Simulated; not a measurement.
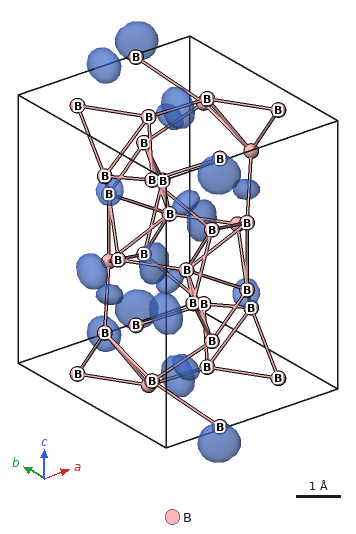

The picture shows: B. Isosurface of the electron localisation function at 0.9 (blue), seen at an oblique angle. Only the valence region is drawn (cores and ρ < 0.01 e/Å³ removed). Sticks mark near contacts.

Space group Pnnm; a cell that goes back to a database of computed crystals (as listed there, or changed since), not necessarily the ambient phase.

Level of theory: DFT r2SCAN, scalar-relativistic, plane waves, PAW.

In a PAW calculation such maps are meaningful between the atoms, not at the nuclei.

The calculation's input:

```
crystal:
  lattice:
    - [5.0405978582, 0.0, 0.0]
    - [0.0, 5.6081683693, 0.0]
    - [0.0, 0.0, 6.923625714]
  atoms:
    - { symbol: B, position: [0.6528536502, 0.9073764407, 0.2909945179] }
    - { symbol: B, position: [0.3471463498, 0.0926235593, 0.2909945179] }
    - { symbol: B, position: [0.1528536502, 0.5926235593, 0.2090054821] }
    - { symbol: B, position: [0.8471463498, 0.4073764407, 0.2090054821] }
    - { symbol: B, position: [0.3471463498, 0.0926235593, 0.7090054821] }
    - { symbol: B, position: [0.6528536502, 0.9073764407, 0.7090054821] }
    - { symbol: B, position: [0.8471463498, 0.4073764407, 0.7909945179] }
    - { symbol: B, position: [0.1528536502, 0.5926235593, 0.7909945179] }
    - { symbol: B, position: [0.1479223526, 0.7712170183, 0.0] }
    - { symbol: B, position: [0.8520776474, 0.2287829817, 0.0] }
    - { symbol: B, position: [0.6479223526, 0.7287829817, 0.5] }
    - { symbol: B, position: [0.3520776474, 0.2712170183, 0.5] }
    - { symbol: B, position: [0.835637235, 0.9919419226, 0.5] }
    - { symbol: B, position: [0.164362765, 0.0080580774, 0.5] }
    - { symbol: B, position: [0.335637235, 0.5080580774, 0.0] }
    - { symbol: B, position: [0.664362765, 0.4919419226, 0.0] }
    - { symbol: B, position: [0.3393965561, 0.7810920048, 0.3743360464] }
    - { symbol: B, position: [0.6606034439, 0.2189079952, 0.3743360464] }
    - { symbol: B, position: [0.8393965561, 0.7189079952, 0.1256639536] }
    - { symbol: B, position: [0.1606034439, 0.2810920048, 0.1256639536] }
    - { symbol: B, position: [0.6606034439, 0.2189079952, 0.6256639536] }
    - { symbol: B, position: [0.3393965561, 0.7810920048, 0.6256639536] }
    - { symbol: B, position: [0.1606034439, 0.2810920048, 0.8743360464] }
    - { symbol: B, position: [0.8393965561, 0.7189079952, 0.8743360464] }
    - { symbol: B, position: [0.1701487794, 0.520650484, 0.5] }
    - { symbol: B, position: [0.8298512206, 0.479349516, 0.5] }
    - { symbol: B, position: [0.6701487794, 0.979349516, 0.0] }
    - { symbol: B, position: [0.3298512206, 0.020650484, 0.0] }
basis:
  ecutwfc: 500
kpoints:
  mp_grid: { grid: [6, 6, 4] }
hamiltonian:
  xc: r2scan
scf:
  occupations: { method: gaussian, width: 0.02 }
output:
  forces: true
  stress: true
  eigenvalues: true
  write_density: true
  write_potential: true
  elf: true
  volumetric_format: npy
relax:
  adjacent_minimum: "off"
  f_tol: 0.005
  max_steps: 50
  cell: { stress_tol: 0.05 }
```

Launched as:

```sh
dft run input.yaml --threads 8 --pin off --max-ram 22528MiB --backend cpu --events-out ev --progress --plain --runs-dir out
```

Below, planes, directions and counts refer to the conventional cell (a = 5.03 Å, b = 5.60 Å, c = 6.94 Å, α = 90.00°, β = 90.00°, γ = 90.00°).

The fields are those of the relaxed geometry.

Where are the electrons localised?

Answer. The ELF exceeds this value in 16 regions between bonded B–B atoms (shared pairs), counted in one cell of 28 atoms. Regions shared between cells count once. Profiles from the grid: B–B (1.65 Å): the ELF peaks at about 1 between the atoms. B–B (1.72 Å): the ELF peaks at about 1 between the atoms (a covalent bond).

Metal or insulator at this level of theory?

Answer. It is gapped, with a Kohn–Sham gap of 1.7 eV on the k-point mesh (the band edges may lie off the mesh, which would make the gap smaller).

Cost: the r2SCAN cell relaxation behind this (28 atoms in its input) took 2 min (wall time) on 8 threads of Intel Xeon at 2.5 GHz (Skylake/Cascade Lake), with a peak memory of 2 GiB. The host was shared, and the program was a development build.
